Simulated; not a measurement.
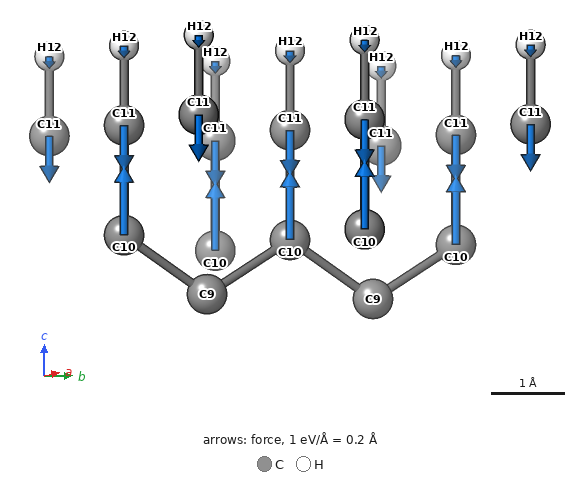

Starting geometry of a slab of composition HC11 (cut from the Fd-3m phase) with the computed forces as blue arrows. A ball-and-stick model of the atoms within 4.2 Å of the atom that moves most (axes of the 3 × 3 repeat of the cell, outlined in the plane, without the vacuum), seen from a free direction.

Case: CH put at a top C site. The slab is the (1 0 0) face of C with CH on it. 5 atoms are held fixed.

Theory: DFT PBEsol, scalar-relativistic, plane waves, PAW.

Input file:
```yaml
crystal:
  lattice:
    - [2.5129226041, 0.0, 0.0]
    - [0.0, 2.5129226041, 0.0]
    - [0.0, 0.0, 28.0960707628]
  atoms:
    - { symbol: C, position: [0.0, 0.5, 0.3025334066] }
    - { symbol: C, position: [0.0, 0.0, 0.3341553481] }
    - { symbol: C, position: [0.5, 0.0, 0.3657772896] }
    - { symbol: C, position: [0.5, 0.5, 0.3973992312] }
    - { symbol: C, position: [0.0, 0.5, 0.4290211728] }
    - { symbol: C, position: [0.0, 0.0, 0.4605893679] }
    - { symbol: C, position: [0.5, 0.0, 0.4923580804] }
    - { symbol: C, position: [0.5, 0.5, 0.5235621663] }
    - { symbol: C, position: [0.0, 0.5, 0.5564206527] }
    - { symbol: C, position: [0.0, 0.0, 0.5842982129] }
    - { symbol: C, position: [0.0, 0.0, 0.6383983044], spin: 1.0 }
    - { symbol: H, position: [0.0, 0.0, 0.6775496864] }
basis:
  ecutwfc: 420
kpoints:
  mp_grid: { grid: [11, 11, 1] }
hamiltonian:
  xc: pbesol
scf:
  occupations: { method: gaussian, width: 0.05 }
output:
  forces: true
  eigenvalues: true
  populations: true
magnetization:
  spin_polarized: true
relax:
  adjacent_minimum: "off"
  f_tol: 0.03
  max_steps: 70
  constraints: [{ sites: [0, 1, 2, 3, 4] }]
efield:
  axis: 3
  dipole_correction: true
  ramp_width: 0.04
```

Run as
```bash
dft run input.yaml --threads 1 --pin off --max-ram 2560MiB --backend cpu --events-out ev --progress --plain --runs-dir out
```

> Is this structure relaxed? If not, where do the atoms go?

It isn't relaxed: the largest force vector, on C10, is 4.87 eV/Å. The final displacements follow the starting forces only in part (cosine between the two patterns 0.64). Over 5 accepted moves (6 points after the start) the energy falls by 0.568 eV per cell of the calculation. Largest force component left free by the constraints: 4.9 eV/Å at the start, 0.013 eV/Å at the end. The line search rejected the trial step at point 3 of the run, counted from 0. H12 moves most: 0.19 Å along the normal (−c). By element the largest moves are H 0.19 Å, C 0.16 Å. The cell stays as it was. Among the contacts that change: C10–C11 1.520 → 1.305 Å, C9–C10 1.481 → 1.516 Å, C11–H12 1.100 → 1.071 Å. Bond angles that change, for instance: C9–C10–C9 116.1° → 112.0°, C9–C10–C11 121.9° → 124.0°. The program noted that the starting moments weren't kept. The run took 12 min on 1 thread of Intel(R) Xeon(R) Platinum 8259CL CPU @ 2.50GHz (Skylake/Cascade Lake), on a shared host, peak memory 0.67 GiB.

Limits of the set-up: the periodic images lie only 2.5 Å apart, so the values are limited by the cell's size.
